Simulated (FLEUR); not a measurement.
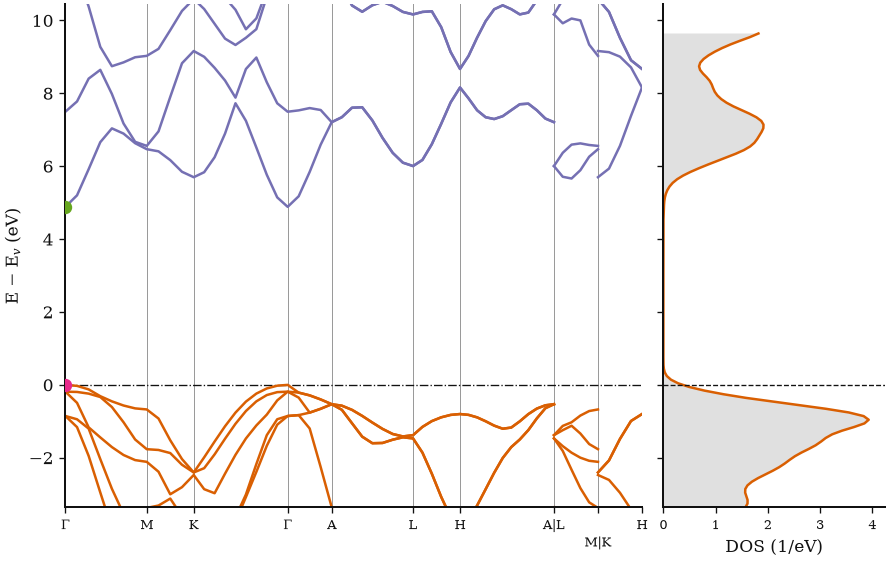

Describe the figure.

Band structure and density of states of wurtzite AlN, space group P6_3mc, 4 atoms in the cell (a = 3.113 Å, c = 4.981 Å (hexagonal axes)). FLEUR; r2SCAN, all-electron, no spin polarisation, no spin-orbit coupling, 10×10×6 k mesh, Fermi-Dirac smearing of 0.05 eV. Energies are counted from the top of the valence band. The DOS curve is built from the levels of the k mesh with Gaussians 0.55 eV wide, which also blur the band edges; ripples of that width can come from the mesh.

The material is gapped. The gap along this path is 4.89 eV and direct: both edges lie at Γ. The top valence level at Γ is a single band, not degenerate (spin aside). The next level lies only 0.19 eV lower. The top valence band spans 2.4 eV and the lowest conduction band 3.3 eV. The direct gaps are 7.74 eV at A, 7.14 eV at M and 8.96 eV at H.

The meta-GGA is that of a development version, with a GGA for the radial functions and cores and without core tails. LDA, GGA and most meta-GGA functionals understate gaps.

Timing: a run of the r2SCAN band structure behind this (4 atoms in its input) took 25 min (wall time) on one thread of Arm Neoverse N1. The command was `inpgen -f crystal.txt -profile fastHighL; fleur_MPI; fleur_MPI (bands)`. The host was shared with other jobs, which can slow a run.
